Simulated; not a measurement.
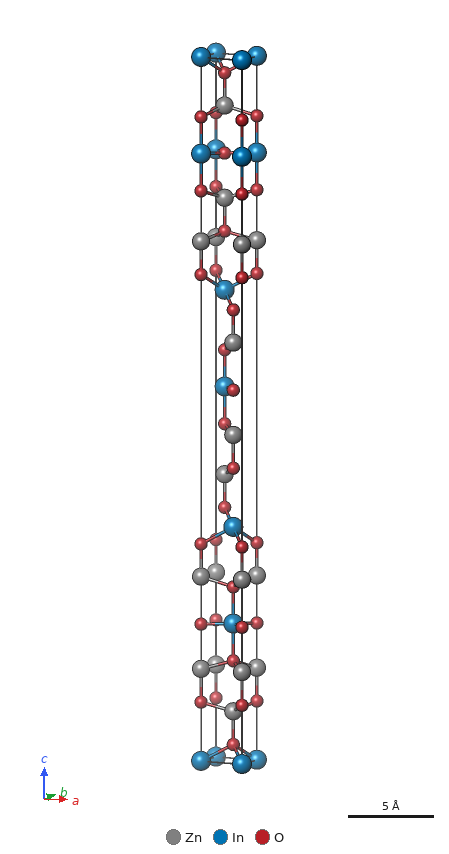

Ball-and-stick representation of a periodic structure, projected from a general direction. One conventional unit cell is framed, with atoms on its boundary repeated.

Zn3In2O6, space group R3m (No. 160), a = 3.41 Å, b = 3.41 Å, c = 41.65 Å, α = 90.00°, β = 90.00°, γ = 120.00°.

Setup: DFT, PBEsol, plane waves, PAW; a cutoff energy of 420 eV, k-points about 0.36 Å⁻¹ apart, no spin polarisation.

> Is it conducting or gapped at this level?

A semiconductor at this level, with a gap of 0.57 eV, direct.

> State the electronic part of the dielectric constant.

ε∞ averages 5.4.

The structure was taken from a structure listed in the Materials Project. Earlier steps of the study, as a rule a relaxation of our own, may have changed the cell and positions, so they can lie some per cent off the listed ones. It was run through an electronic-structure code as a DFT input.

The PBEsol phonon run behind this took 2.5 min of wall time on one NVIDIA H100 GPU, with 2 threads of AMD EPYC 7R13 (Zen 3). The host was shared with other jobs. The program was a development build.
